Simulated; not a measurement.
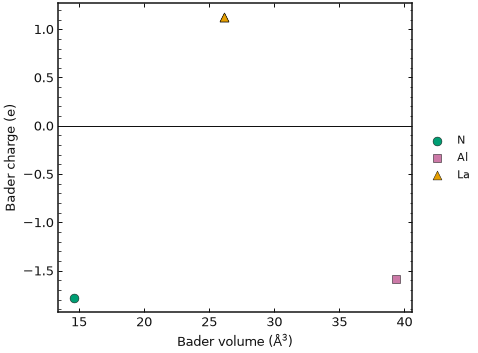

Bader charges of the atoms (positive: electrons lost), against the volumes of their basins.

System: La₃AlN, space group Pm-3m, 5 atoms in the cell.

```
La Al N
1.0
     5.09499    0.00000    0.00000
     0.00000    5.09499    0.00000
     0.00000    0.00000    5.09499
La Al N
3 1 1
Cartesian
  2.5475 2.5475 0.0000
  0.0000 2.5475 2.5475
  2.5475 0.0000 2.5475
  0.0000 0.0000 0.0000
  2.5475 2.5475 2.5475
```

DFT PBE, scalar-relativistic, plane waves, PAW, no spin polarisation, 8×8×8 k mesh, 420 eV cutoff.

Q: Which way does charge flow, and how much?

A: The Bader charges are La +1.12 e, Al −1.58 e and N −1.79 e. Summed over the cell, La gives up most (3.4 e) and N takes most (1.8 e).

Q: Which atoms take the most room?

A: Al has the largest basins, 39.3 Å³ on average, and N the smallest, 14.6 Å³.

Run time: the PBE single point behind this (5 atoms in its input) took 2.4 min of wall time on one thread of Intel Xeon at 2.5 GHz (Skylake/Cascade Lake), with a peak memory of 0.52 GiB. The host was shared, and the program was a development build.
